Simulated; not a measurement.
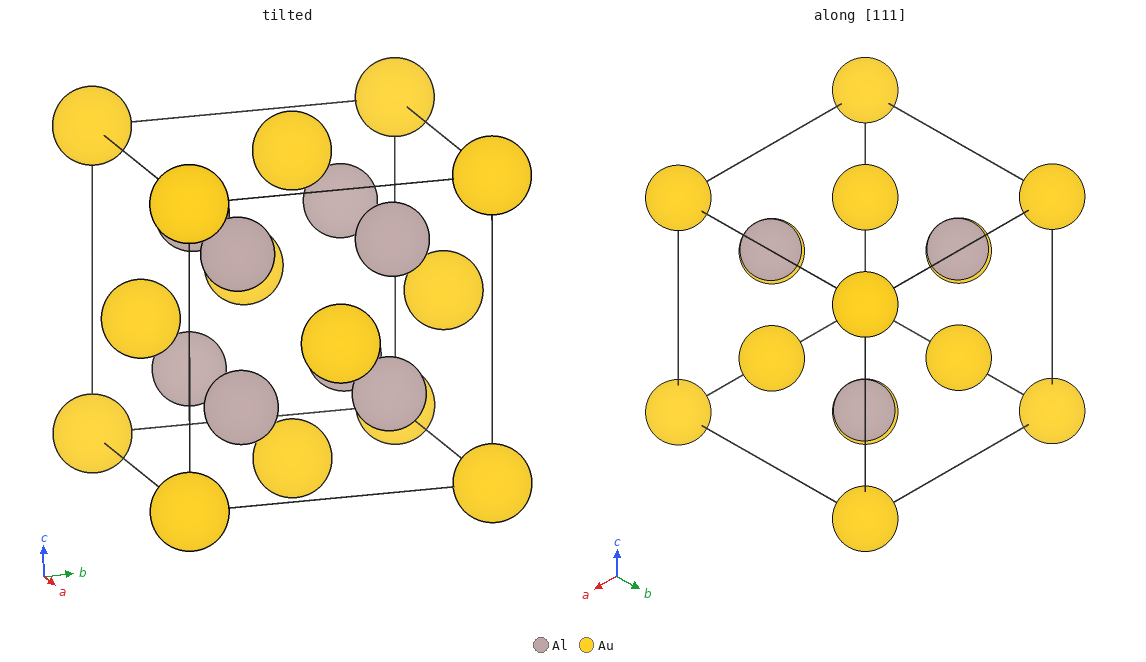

The crystal in a spheres-only representation, seen slightly off an axis and along [111]. Atoms at the boundary of the drawn cell (a repeat of the simulation cell) (the box) are drawn once for each face, edge or corner they touch. Cell: a = 5.980 Å, b = 6.021 Å, c = 6.006 Å, α = 89.55°, β = 90.28°, γ = 90.57°.

Describe this structure.

- The structure is one of Al2Au.
- The atoms as placed leave only P1.
- It is a distorted form of a face-centred cubic structure, space group Fm-3m (No. 225) within 0.25 Å: fluorite (CaF₂ type).
- In the cell are 8 Al, 4 Au, which makes 4 formula units.
- The neighbours of Al are four Au in a tetrahedral arrangement at about 2.5 to 2.6 Å. The neighbours of Au are eight Al in a cubic arrangement at about 2.5 to 2.6 Å.

Its origin is a structure as deposited in the Crystallography Open Database. The cell was then strained or its atoms displaced on purpose. It was run through an electronic-structure code as a DFT input.

The PBEsol single point behind this (3 atoms in its input) took 16 s of wall time on one thread (processor not recorded). The program was a development build.
